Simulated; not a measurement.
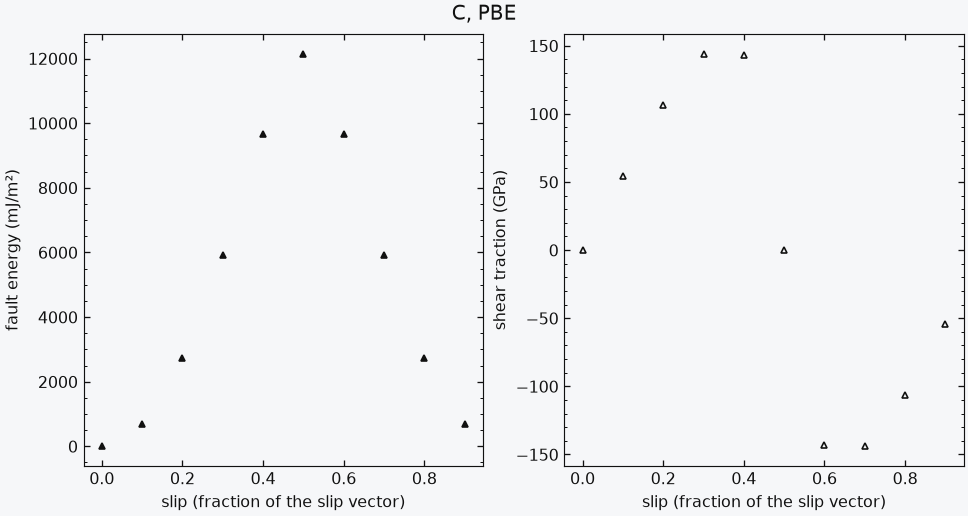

Calculation: rigid slide of a crystal across a plane by tilting cell vector c, one fault a cell, unrelaxed, by plane-wave density functional theory with PAW datasets, free energies less that of the undisturbed cell; scalar-relativistic. Level: PBE, no spin polarisation.

wave cutoff 420 eV; k mesh 10×10×2; occupations Gaussian; smearing width 0.05 eV; k shift (0, 0, 0) (mesh steps); start relaxed; height of the cut 0 (fraction of cell vector c); slip vector (1, 0) (multiples of cell vectors a and b).

Structure:
```
CELL_PARAMETERS angstrom
-2.51802 0.00000 0.00000
-1.25901 -2.18067 0.00000
0.00000 0.00000 16.60918
ATOMIC_POSITIONS crystal
C 0.00000 0.00000 0.67148
C 0.00000 0.00000 0.17148
C 0.00000 0.00000 0.92148
C 0.00000 0.00000 0.42148
C 0.00000 0.00000 0.82852
C 0.00000 0.00000 0.32852
C 0.00000 0.00000 0.07852
C 0.00000 0.00000 0.57852
C 0.33333 0.33333 0.70276
C 0.33333 0.33333 0.20276
C 0.66667 0.66667 0.95276
C 0.66667 0.66667 0.45276
C 0.33333 0.33333 0.79724
C 0.33333 0.33333 0.29724
C 0.66667 0.66667 0.04724
C 0.66667 0.66667 0.54724
```

Caption: Fault energy and shear traction against slip for C, space group P6_3/mmc (No. 194).

The points at slip 0.6, 0.7, 0.8 and 0.9 follow from computed ones by symmetry.

The highest fault energy among the points, a lower bound to the barrier to rigid slip along this vector, is 12100 mJ/m² at slip 0.5; no local minimum, hence no metastable fault, shows among the points. The shear traction goes from 0 GPa at slip 0.0 to −55 GPa at 0.9, not monotonically, with a high of 144 GPa at 0.3 and a low of −144 GPa at 0.7. The spacing at cut is 1.57 Å.

Note: gap closes along the scan on a mesh chosen for the insulator.

Time and hardware: 6 of the runs behind this (PBE single point; inputs of 16 atoms) took 4 to 12 s of wall time each (median 9.1 s), on 2 threads of Intel Xeon Platinum 8488C (Sapphire Rapids). Launch command: `dft run input.yaml --threads 2 --pin off --max-ram 5120MiB --backend cpu --events-out ev --progress --plain --runs-dir out`. The hosts were shared, and the program was a development build.
